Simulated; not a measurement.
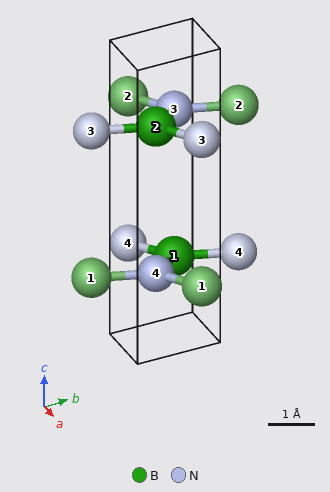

Figure 1. The starting structure (ball-and-stick view of the cell of the calculation, seen slightly off an axis; neighbours outside the cell are drawn fainter; atoms are numbered from 1 in the order of the input).

# Geometry relaxation, with input and output: BN

System: BN (4 atoms in the cell).
Method: DFT, PBE, dispersion d3bj, plane waves, PAW, no spin polarisation.

The structure derives from an entry of the Crystallography Open Database. Figures and captions count atoms from 1; the log counts them from 0 in places.

Output:
```
Engine: dft, aarch64-unknown-linux-gnu
Pseudopotentials: kind: paw
Pseudopotential: B, paw, valence charge 3, recommended cutoff 420 eV (normal), B.paw
Pseudopotential: N, paw, valence charge 5, recommended cutoff 420 eV (normal), N.paw
Functional definition: PBE
  parameter kappa = 0.804
  parameter beta = 0.06672455060314922
  exchange = pbe_x(kappa = kappa, mu = beta*pi^2/3)
  correlation = pbe_c(beta = beta)
Crystal: 4 atoms, lattice volume = 35.866 Å³
Basis set: ecut = 420 eV, 689 PW (Γ), exchange–correlation on 36×36×90 points (8 copies of the dense FFT grid, shifted against one another)
Bands: 12, of which v1, the nominal top of the filled ones, is band 8 counted from 1 (7 counted from 0)
Symmetry: 24 space group operations
Space group: P63/mmc (ITA 194), of the structure as read, at distance tolerance 3.3e-5 Å
k-points: 14 of 72
Non-local potential: B, projectors of the file, l = 0: 2, l = 1: 2, l = 2: 1
Non-local potential: N, projectors of the file, l = 0: 2, l = 1: 2, l = 2: 1
PAW form: soft (Blöchl's): semilocal exchange-correlation on the pseudo side does not see the compensation charge
PAW one-centre angular grid: B, 110 points (default); XC on 64 Gauss nodes
PAW one-centre angular grid: N, 110 points (default); XC on 64 Gauss nodes
Initial density: superposition of atomic densities (neutral atoms: chi_scale 0, normalization atom), corrected by the library's trained network
Initial wavefunctions: pseudopotential atomic-orbital guess
Functional: x = pbe(κ = 0.804, μ = 0.2195149727645171), c = pbe(β = 0.06672455060314922)
SCF iter   1: F=—  HF=-1085.366893 eV  |F-HF|=—  |Δ(HF+E_count)|=         —  Δρ=1.47e-3  dr2=2.00e-4  ethr=1.77e-3  ⟨swp⟩=6.2  Hψ=1054  notcnv=0
preconditioner: auto → none  [insulator: Δε(μ)=4.289 eV  Ē_g=15.907 eV  σ=0.020 eV  W_gap=1.00  n_scr=4 (ndim 8)  ℏωp=24.8 eV  f_vac=0.022  D(μ)=0.00/eV (n_scr^D=0)  ε∞_Penn≈3.4]
SCF iter   2: F=—  HF=-1085.367964 eV  |F-HF|=—  |Δ(HF+E_count)|=   1.07e-3  Δρ=7.44e-4  dr2=4.09e-5  ethr=1.25e-6  ⟨swp⟩=2.1  Hψ=431  notcnv=0
SCF iter   3: F=—  HF=-1085.368269 eV  |F-HF|=—  |Δ(HF+E_count)|=   3.05e-4  Δρ=3.32e-4  dr2=8.67e-6  ethr=2.55e-7  ⟨swp⟩=2.0  Hψ=279  notcnv=0
iter 4 did not close the SCF: its close was put off for the readings that it lacked (scf_convergence_deferred on its scf_iter line)
SCF iter   4: F=-1085.368340 eV  HF=-1085.368340 eV  |F-HF|=2.67e-7  |Δ(HF+E_count)|=   7.05e-5  Δρ=2.14e-5  dr2=5.81e-8  ethr=5.42e-8  ⟨swp⟩=2.1  Hψ=280  notcnv=0
iter 5 did not close the SCF: its close was put off for the readings that it lacked (scf_convergence_deferred on its scf_iter line)
SCF iter   5: F=-1085.368340 eV  HF=-1085.368340 eV  |F-HF|=7.81e-9  |Δ(HF+E_count)|=   2.92e-7  Δρ=4.51e-6  dr2=4.30e-9  ethr=3.63e-10  ⟨swp⟩=2.0  Hψ=278  notcnv=0
SCF iter   6: F=-1085.368340 eV  HF=-1085.368340 eV  |F-HF|=2.14e-10  |Δ(HF+E_count)|=   9.92e-9  Δρ=5.94e-7  dr2=6.45e-11  ethr=2.69e-11  ⟨swp⟩=5.1  Hψ=892  notcnv=0
SCF 1 converged in 6 iterations: F = -1085.368340 eV  dr2 = 6.45e-11
  greatest PAW one-centre occupation: 0.798 electrons in one spin orbital (limit 2), on the N atom at site 3 (counted from 0), in its partial waves of l = 0
relax step   1: F+E_penalty+E_count = -1085.36833987 eV  Δ(F+E_penalty+E_count) = +0.000e0 eV  max|allowed force component| = 1.036e-15 eV/Å  Δτ_max = 0.0000 Å  P = +2.351 GPa  Ω = 35.866 Å³  (6 SCF iters, dr2 threshold 1.00e-7 eV, accepted)
Crystal: 4 atoms, lattice volume = 35.986 Å³
Basis set: ecut = 420 eV, 713 PW (Γ), exchange–correlation on 36×36×90 points (8 copies of the dense FFT grid, shifted against one another)
Initial density: handed on by an earlier stage of this run
Initial wavefunctions: those handed on with the density
iter 1 solved again at ethr=3.31e-6 eV; its pass at ethr=3.10e-3 eV (dr2=5.29e-4 eV) is discarded
SCF iter   1: F=—  HF=-1085.370387 eV  |F-HF|=—  |Δ(HF+E_count)|=         —  Δρ=1.30e-3  dr2=5.90e-4  ethr=3.31e-6  ⟨swp⟩=2.5  Hψ=1222  notcnv=0
preconditioner: auto → none  [insulator: Δε(μ)=4.273 eV  Ē_g=15.851 eV  σ=0.020 eV  W_gap=1.00  n_scr=4 (ndim 8)  ℏωp=24.8 eV  f_vac=0.020  D(μ)=0.00/eV (n_scr^D=0)  ε∞_Penn≈3.4]
SCF iter   2: F=—  HF=-1085.370181 eV  |F-HF|=—  |Δ(HF+E_count)|=   2.06e-4  Δρ=5.11e-4  dr2=5.92e-5  ethr=3.31e-6  ⟨swp⟩=2.0  Hψ=275  notcnv=0
SCF iter   3: F=—  HF=-1085.370162 eV  |F-HF|=—  |Δ(HF+E_count)|=   1.95e-5  Δρ=1.59e-4  dr2=6.11e-6  ethr=3.70e-7  ⟨swp⟩=2.1  Hψ=269  notcnv=0
SCF iter   4: F=-1085.370161 eV  HF=-1085.370161 eV  |F-HF|=6.92e-8  |Δ(HF+E_count)|=   1.20e-6  Δρ=3.12e-5  dr2=1.24e-7  ethr=2.50e-9  ⟨swp⟩=7.8  Hψ=1240  notcnv=0
SCF 2 converged in 4 iterations: F = -1085.370161 eV  dr2 = 1.24e-7
  greatest PAW one-centre occupation: 0.797 electrons in one spin orbital (limit 2), on the N atom at site 3 (counted from 0), in its partial waves of l = 0
relax step   2: F+E_penalty+E_count = -1085.37016077 eV  Δ(F+E_penalty+E_count) = -1.821e-3 eV  max|allowed force component| = 8.708e-16 eV/Å  Δτ_max = 0.0000 Å  P = +0.841 GPa  Ω = 35.986 Å³  energy of the carried Pulay correction = -3.914e-4 eV  (4 SCF iters, dr2 threshold 4.00e-7 eV, accepted)
Crystal: 4 atoms, lattice volume = 36.055 Å³
iter 1 solved again at ethr=1.05e-6 eV; its pass at ethr=3.10e-3 eV (dr2=1.68e-4 eV) is discarded
SCF iter   1: F=—  HF=-1085.370339 eV  |F-HF|=—  |Δ(HF+E_count)|=         —  Δρ=7.31e-4  dr2=1.86e-4  ethr=1.05e-6  ⟨swp⟩=2.4  Hψ=1216  notcnv=0
preconditioner: auto → none  [insulator: Δε(μ)=4.272 eV  Ē_g=15.829 eV  σ=0.020 eV  W_gap=1.00  n_scr=4 (ndim 8)  ℏωp=24.7 eV  f_vac=0.019  D(μ)=0.00/eV (n_scr^D=0)  ε∞_Penn≈3.4]
SCF iter   2: F=—  HF=-1085.370269 eV  |F-HF|=—  |Δ(HF+E_count)|=   6.99e-5  Δρ=2.96e-4  dr2=1.91e-5  ethr=1.05e-6  ⟨swp⟩=2.0  Hψ=265  notcnv=0
SCF iter   3: F=—  HF=-1085.370264 eV  |F-HF|=—  |Δ(HF+E_count)|=   5.43e-6  Δρ=9.37e-5  dr2=2.06e-6  ethr=1.20e-7  ⟨swp⟩=2.1  Hψ=269  notcnv=0
SCF iter   4: F=-1085.370263 eV  HF=-1085.370263 eV  |F-HF|=2.81e-8  |Δ(HF+E_count)|=   3.07e-7  Δρ=1.90e-5  dr2=4.69e-8  ethr=2.50e-9  ⟨swp⟩=10.0  Hψ=1286  notcnv=0
SCF 3 converged in 4 iterations: F = -1085.370263 eV  dr2 = 4.69e-8
relax step   3: F+E_penalty+E_count = -1085.37026332 eV  Δ(F+E_penalty+E_count) = -1.026e-4 eV  max|allowed force component| = 1.756e-15 eV/Å  Δτ_max = 0.0000 Å  P = +0.012 GPa  Ω = 36.055 Å³  energy of the carried Pulay correction = -6.194e-4 eV  (4 SCF iters, dr2 threshold 4.00e-7 eV, accepted)
Initial wavefunctions: pseudopotential atomic-orbital guess (no wavefunctions were taken with the density)
iter 1 solved again at ethr=1.36e-7 eV; its pass at ethr=3.10e-3 eV (dr2=2.17e-5 eV) is discarded
SCF iter   1: F=—  HF=-1085.370742 eV  |F-HF|=—  |Δ(HF+E_count)|=         —  Δρ=5.32e-5  dr2=1.36e-7  ethr=1.36e-7  ⟨swp⟩=3.1  Hψ=1467  notcnv=0
preconditioner: auto → none  [insulator: Δε(μ)=4.277 eV  Ē_g=15.835 eV  σ=0.020 eV  W_gap=1.00  n_scr=4 (ndim 8)  ℏωp=24.7 eV  f_vac=0.019  D(μ)=0.00/eV (n_scr^D=0)  ε∞_Penn≈3.4]
SCF iter   2: F=—  HF=-1085.370743 eV  |F-HF|=—  |Δ(HF+E_count)|=   1.06e-6  Δρ=2.64e-5  dr2=3.42e-8  ethr=8.52e-10  ⟨swp⟩=2.7  Hψ=277  notcnv=0
SCF iter   3: F=—  HF=-1085.370745 eV  |F-HF|=—  |Δ(HF+E_count)|=   1.46e-6  Δρ=4.86e-6  dr2=6.16e-9  ethr=2.14e-10  ⟨swp⟩=2.0  Hψ=271  notcnv=0
SCF iter   4: F=—  HF=-1085.370745 eV  |F-HF|=—  |Δ(HF+E_count)|=   1.65e-9  Δρ=6.45e-7  dr2=7.37e-11  ethr=3.85e-11  ⟨swp⟩=2.1  Hψ=265  notcnv=0
SCF iter   5: F=-1085.370745 eV  HF=-1085.370745 eV  |F-HF|=1.82e-12  |Δ(HF+E_count)|=  1.19e-10  Δρ=9.22e-8  dr2=1.51e-12  ethr=1.00e-12  ⟨swp⟩=5.8  Hψ=706  notcnv=0
SCF 4 converged in 5 iterations: F = -1085.370745 eV  dr2 = 1.51e-12
relax step   4: F+E_penalty+E_count = -1085.37074480 eV  Δ(F+E_penalty+E_count) = -4.815e-4 eV  max|allowed force component| = 1.754e-15 eV/Å  Δτ_max = 0.0000 Å  P = +0.037 GPa  Ω = 36.055 Å³  stress off target by 5.72e-2 GPa  SCF on the basis re-selected at this cell (its energy is not comparable with the rows above)  (5 SCF iters)
basis re-selected at this cell: Δ(F+E_penalty+E_count) = -4.815e-4 eV, ΔP = +0.025 GPa vs the last step (what re-selecting the basis moved, of the pressure what is left beyond the Pulay correction that the steps carried, after the strain that the cell walked since its last selection, with what the two solves' SCF thresholds leave and, on support functions, any second-order correction that the steps lacked; it is no measure of the basis error at this ecutwfc). This SCF's stress stands 5.72e-2 GPa from its target on what of the cell is left free (relax.cell.stress_tol is 5.00e-2 GPa) and its largest allowed force component is 1.75e-15 eV/Å (relax.f_tol is 5.00e-3 eV/Å): not within both, so this SCF does not close the relaxation
iter 1 solved again at ethr=8.48e-10 eV; its pass at ethr=3.10e-3 eV (dr2=1.36e-7 eV) is discarded
SCF iter   1: F=—  HF=-1085.370755 eV  |F-HF|=—  |Δ(HF+E_count)|=         —  Δρ=2.77e-5  dr2=1.93e-7  ethr=8.48e-10  ⟨swp⟩=2.1  Hψ=1242  notcnv=0
preconditioner: auto → none  [insulator: Δε(μ)=4.276 eV  Ē_g=15.833 eV  σ=0.020 eV  W_gap=1.00  n_scr=4 (ndim 8)  ℏωp=24.7 eV  f_vac=0.019  D(μ)=0.00/eV (n_scr^D=0)  ε∞_Penn≈3.4]
SCF iter   2: F=—  HF=-1085.370748 eV  |F-HF|=—  |Δ(HF+E_count)|=   6.99e-6  Δρ=1.07e-5  dr2=2.11e-8  ethr=8.48e-10  ⟨swp⟩=2.0  Hψ=273  notcnv=0
SCF iter   3: F=-1085.370748 eV  HF=-1085.370748 eV  |F-HF|=1.91e-11  |Δ(HF+E_count)|=   2.32e-9  Δρ=4.26e-6  dr2=2.87e-9  ethr=5.11e-11  ⟨swp⟩=6.8  Hψ=840  notcnv=0
SCF 5 converged in 3 iterations: F = -1085.370748 eV  dr2 = 2.87e-9
relax step   5: F+E_penalty+E_count = -1085.37074800 eV  Δ(F+E_penalty+E_count) = -3.195e-6 eV  max|allowed force component| = 1.111e-15 eV/Å  Δτ_max = 0.0000 Å  P = +0.000 GPa  Ω = 36.055 Å³  energy of the carried Pulay correction = +2.426e-6 eV  (3 SCF iters, dr2 threshold 8.18e-9 eV, accepted)
iter 1 solved again at ethr=1.31e-7 eV; its pass at ethr=3.10e-3 eV (dr2=2.10e-5 eV) is discarded
SCF iter   1: F=—  HF=-1085.370755 eV  |F-HF|=—  |Δ(HF+E_count)|=         —  Δρ=4.29e-6  dr2=3.17e-9  ethr=1.31e-7  ⟨swp⟩=3.2  Hψ=1493  notcnv=0
eigensolver tolerance schedule: the retry pair's looser diagonalisation over-reported the residual by 6625.35 of it (diagonalisation noise at 0.39 of the residual, at the tolerance the schedule requests for it); recorded, not acted on — ethr = c·dr2/N_el stays at c = 1.0e-1
preconditioner: auto → none  [insulator: Δε(μ)=4.276 eV  Ē_g=15.834 eV  σ=0.020 eV  W_gap=1.00  n_scr=4 (ndim 8)  ℏωp=24.7 eV  f_vac=0.019  D(μ)=0.00/eV (n_scr^D=0)  ε∞_Penn≈3.4]
SCF iter   2: F=—  HF=-1085.370748 eV  |F-HF|=—  |Δ(HF+E_count)|=   7.28e-6  Δρ=2.14e-6  dr2=6.69e-10  ethr=1.98e-11  ⟨swp⟩=2.6  Hψ=303  notcnv=0
SCF iter   3: F=—  HF=-1085.370748 eV  |F-HF|=—  |Δ(HF+E_count)|=  2.34e-10  Δρ=9.38e-7  dr2=1.33e-10  ethr=4.18e-12  ⟨swp⟩=2.1  Hψ=260  notcnv=0
SCF iter   4: F=-1085.370748 eV  HF=-1085.370748 eV  |F-HF|=1.59e-12  |Δ(HF+E_count)|=  8.21e-11  Δρ=8.13e-8  dr2=1.02e-12  ethr=1.00e-12  ⟨swp⟩=5.9  Hψ=713  notcnv=0
SCF 6 converged in 4 iterations: F = -1085.370748 eV  dr2 = 1.02e-12
relax step   6: F+E_penalty+E_count = -1085.37074800 eV  Δ(F+E_penalty+E_count) = -6.814e-10 eV  max|allowed force component| = 1.240e-15 eV/Å  Δτ_max = 0.0000 Å  P = -0.000 GPa  Ω = 36.055 Å³  stress off target by 1.10e-3 GPa  SCF on the basis re-selected at this cell (its energy is not comparable with the rows above)  (4 SCF iters)
```

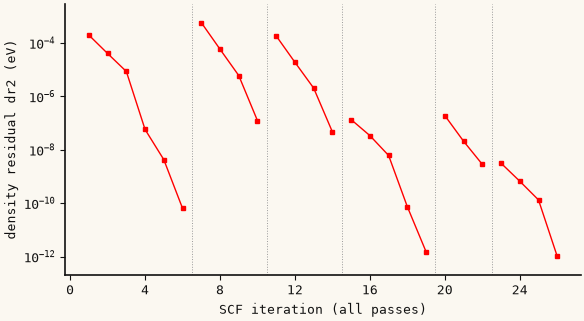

Figure 2. Convergence of the self-consistent field: density residual dr2 against the SCF iteration. The dotted lines part the SCF passes of the relaxation: geometry steps, rejected trials and re-solves on a re-selected basis. The 6 passes take 3 to 6 iterations each, 26 in all.

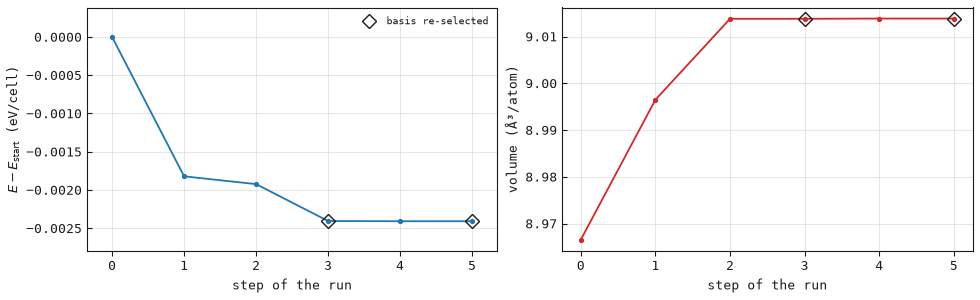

Figure 3. Progress of the relaxation, step by step (the first geometry is step 0 here and step 1 in the log). No atom moves by more than 0.005 Å relative to the cell. The volume changes by +0.5 %, with a = b 2.498 → 2.506 Å (+0.3 %), c 6.636 → 6.628 Å (−0.1 %). Distances before and after: B1–N4 1.442 → 1.447 Å. The space group stays P6_3/mmc (No. 194). After 3 geometry steps the energy has fallen by 2.4 meV per cell of the calculation. All forces vanish by symmetry, so only the cell relaxes. Pressure: 2.35 GPa at the start and 0.00 GPa at the end. The energy change given includes the shifts at the re-selections in mid-walk, which come without any move. A last SCF at the same geometry on a re-selected plane-wave basis shifts the energy by next to nothing (0.0 meV per cell of the calculation). (Atoms are counted from 1 in the order of the input.)

```
basis re-selected at this cell: Δ(F+E_penalty+E_count) = -6.814e-10 eV, ΔP = -0.000 GPa vs the last step (what re-selecting the basis moved, of the pressure what is left beyond the Pulay correction that the steps carried, after the strain that the cell walked since its last selection, with what the two solves' SCF thresholds leave and, on support functions, any second-order correction that the steps lacked; it is no measure of the basis error at this ecutwfc). This SCF's stress stands 1.10e-3 GPa from its target on what of the cell is left free (relax.cell.stress_tol is 5.00e-2 GPa) and its largest allowed force component is 1.24e-15 eV/Å (relax.f_tol is 5.00e-3 eV/Å): within both
SCF converged after 4 iterations
Free energy (F): -1085.370748 eV
Harris-Foulkes:  -1085.370748 eV  (|F-HF|=1.59e-12)
Internal energy: -1085.370748 eV  (E = F + TS)
E sigma→0 (E₀):  -1085.370748 eV
Fermi energy:    6.886883 eV
--- Per-component energies (eV) ---
  E_band       = -37.771898
  E_kinetic    = 366.674069
  E_local      = -690.649348  (includes V_loc(G=0)·N_el)
  E_nonlocal   = 115.594764
  E_hartree    = 222.521892
  E_xc         = -184.393061
  E_vxc        = -228.772140  (∫ρ·V_xc dr)
  E_paw        = -413.615695  (= ΣΔE_a)
  E_vpaw       = -45.663228  (= ΣTr[D̂ρ^β])
  E_aug_tail   = 0.000205  (compensation charges beyond the density's cutoff)
  E_ewald      = -500.938637
  E_disp       = -0.564935  (pairwise vdW)
  E_smearing   = -0.000000  (= −TS)
  E_closure    = -0.000000  (closes the sum)
  Σ components = -1085.370748   (vs F -1085.370748, Δ=0.00e0)
--- Forces (eV/Å), atoms counted from 1 ---
  atom   1  B      0.00000000    -0.00000000    -0.00000000
  atom   2  B      0.00000000     0.00000000     0.00000000
  atom   3  N      0.00000000    -0.00000000    -0.00000000
  atom   4  N      0.00000000     0.00000000     0.00000000
  max |Σ_I F_I| component: 2.50e-16 eV/Å
--- Stress (GPa, compression-positive) ---
        0.000548       0.000000      -0.000000
       -0.000000       0.000548       0.000000
       -0.000000       0.000000      -0.001105
  P = ⅓ Tr σ = -0.0000 GPa (-0.000 kbar)
--- Band table (eV; the first three rows and the last of 14) ---
  k-point 0: bands = ["-13.0318", "-12.7329", "-1.4585", "0.6876", "3.4170", "3.4170", "3.4539", "3.4539", "10.0238", "15.0777", "16.3004", "16.3004"]
  k-point 1: bands = ["-12.8871", "-12.8871", "-0.5090", "-0.5090", "3.4357", "3.4357", "3.4357", "3.4357", "12.3937", "12.3937", "16.3624", "16.3624"]
  k-point 2: bands = ["-12.4965", "-12.2163", "-0.7196", "1.3459", "1.4443", "1.4853", "2.5241", "2.5744", "10.9225", "14.5700", "15.7268", "15.8610"]
  k-point 13: bands = ["-9.2255", "-9.2255", "-3.1269", "-3.1269", "-2.3969", "-2.3969", "4.7486", "4.7486", "9.3869", "9.3869", "16.7611", "16.7611"]
--- Relaxed structure (4 steps of the walk, 4 accepted, 2 SCFs on fresh bases) ---
  F+E_penalty+E_count = -1085.37074800 eV   max|allowed force component| = 1.240e-15 eV/Å   (the final SCF, on the basis selected at the relaxed cell)
  cell:  # Å, volume = 36.0554 Å³
    - [2.5063479447250248, 1.854919069426185e-33, -1.9452920703112615e-34]
    - [-1.2531739723625124, 2.1705609908547876, 8.115482012336686e-20]
    - [-1.5500962186359095e-33, 2.4890652030404175e-19, 6.627615787011177]
  atoms:
    - { symbol: B, position: [0.33333333333333337, 0.6666666666666667, 0.25] }
    - { symbol: B, position: [0.6666666666666667, 0.33333333333333337, 0.75] }
    - { symbol: N, position: [0.33333333333333337, 0.6666666666666667, 0.75] }
    - { symbol: N, position: [0.6666666666666667, 0.33333333333333337, 0.25] }
```

Trajectory as extended XYZ (Å, eV, eV/Å), 6 frames, from step=1 to step=6:
```
4
Lattice="2.4982 0.0000 0.0000 -1.2491 2.1635 0.0000 0.0000 0.0000 6.6357" Properties=species:S:1:pos:R:3:forces:R:3 step=1 energy=-1085.36834 pressure_GPa=2.35
B     0.0000    1.4424    1.6589    0.0000   0.0000   0.0000
B     1.2491    0.7212    4.9768    0.0000   0.0000   0.0000
N     0.0000    1.4424    4.9768    0.0000   0.0000   0.0000
N     1.2491    0.7212    1.6589    0.0000   0.0000   0.0000
4
Lattice="2.5034 0.0000 0.0000 -1.2517 2.1680 0.0000 0.0000 0.0000 6.6306" Properties=species:S:1:pos:R:3:forces:R:3 step=2 energy=-1085.37016 pressure_GPa=0.84
B     0.0000    1.4453    1.6577    0.0000   0.0000   0.0000
B     1.2517    0.7227    4.9730    0.0000   0.0000   0.0000
N     0.0000    1.4453    4.9730    0.0000   0.0000   0.0000
N     1.2517    0.7227    1.6577    0.0000   0.0000   0.0000
4
Lattice="2.5062 0.0000 0.0000 -1.2531 2.1704 0.0000 0.0000 0.0000 6.6283" Properties=species:S:1:pos:R:3:forces:R:3 step=3 energy=-1085.37026 pressure_GPa=0.01
B     0.0000    1.4470    1.6571    0.0000   0.0000   0.0000
B     1.2531    0.7235    4.9712    0.0000   0.0000   0.0000
N     0.0000    1.4470    4.9712    0.0000   0.0000   0.0000
N     1.2531    0.7235    1.6571    0.0000   0.0000   0.0000
4
Lattice="2.5062 0.0000 0.0000 -1.2531 2.1704 0.0000 0.0000 0.0000 6.6283" Properties=species:S:1:pos:R:3:forces:R:3 step=4 energy=-1085.37074 pressure_GPa=0.04
B     0.0000    1.4470    1.6571    0.0000   0.0000   0.0000
B     1.2531    0.7235    4.9712    0.0000   0.0000   0.0000
N     0.0000    1.4470    4.9712    0.0000   0.0000   0.0000
N     1.2531    0.7235    1.6571    0.0000   0.0000   0.0000
4
Lattice="2.5063 0.0000 0.0000 -1.2532 2.1706 0.0000 0.0000 0.0000 6.6276" Properties=species:S:1:pos:R:3:forces:R:3 step=5 energy=-1085.37075 pressure_GPa=0.00
B     0.0000    1.4470    1.6569    0.0000   0.0000   0.0000
B     1.2532    0.7235    4.9707    0.0000   0.0000   0.0000
N     0.0000    1.4470    4.9707    0.0000   0.0000   0.0000
N     1.2532    0.7235    1.6569    0.0000   0.0000   0.0000
4
Lattice="2.5063 0.0000 0.0000 -1.2532 2.1706 0.0000 0.0000 0.0000 6.6276" Properties=species:S:1:pos:R:3:forces:R:3 step=6 energy=-1085.37075 pressure_GPa=-0.00
B     0.0000    1.4470    1.6569    0.0000   0.0000   0.0000
B     1.2532    0.7235    4.9707    0.0000   0.0000   0.0000
N     0.0000    1.4470    4.9707    0.0000   0.0000   0.0000
N     1.2532    0.7235    1.6569    0.0000   0.0000   0.0000
```

This output came from the following input.

Input:
```yaml
crystal:
  lattice:
    - [2.49824, 0.0, 0.0]
    - [-1.24912, 2.1635393048, 0.0]
    - [0.0, 0.0, 6.6357]
  atoms:
    - { symbol: B, position: [0.3333333333, 0.6666666667, 0.25] }
    - { symbol: B, position: [0.6666666667, 0.3333333333, 0.75] }
    - { symbol: "N", position: [0.3333333333, 0.6666666667, 0.75] }
    - { symbol: "N", position: [0.6666666667, 0.3333333333, 0.25] }
basis:
  ecutwfc: 420
kpoints:
  mp_grid: { grid: [6, 6, 2] }
hamiltonian:
  xc: pbe
  dispersion: d3bj
scf:
  occupations: { method: gaussian, width: 0.02 }
output:
  forces: true
  stress: true
  eigenvalues: true
  write_density: true
  write_potential: true
  elf: true
  volumetric_format: npy
relax:
  adjacent_minimum: "off"
  f_tol: 0.005
  max_steps: 80
  cell: { stress_tol: 0.05 }
```

Launch command:
```bash
dft run input.yaml --threads 1 --pin off --max-ram 2560MiB --backend cpu --events-out ev --progress --plain --runs-dir out
```

Key numbers:

| quantity | value |
| --- | --- |
| outcome | converged |
| space group (tolerance 0.01 Å) | P6₃/mmc (194) |
| electrons treated | 16 |
| free energy | −1085.3707 eV |
| Fermi energy | 6.887 eV |
| gap on the k-point mesh | 4.28 eV |
| pressure | 0.00 GPa |
| final volume | 36.06 Å³ |
| largest force (length of the vector) at the end | under 0.001 eV/Å |
| final cell | a = 2.506 Å, b = 2.506 Å, c = 6.628 Å, α = 90.00°, β = 90.00°, γ = 120.00° |
| hardware | 1 thread of Arm Neoverse V2, 24 GiB of memory available, shared host |
| wall time | 3 s |
| peak memory | 0.27 GiB |

Notes:

These settings are looser than, or depart from, a standard set-up, so the numbers are not reference values for this system.
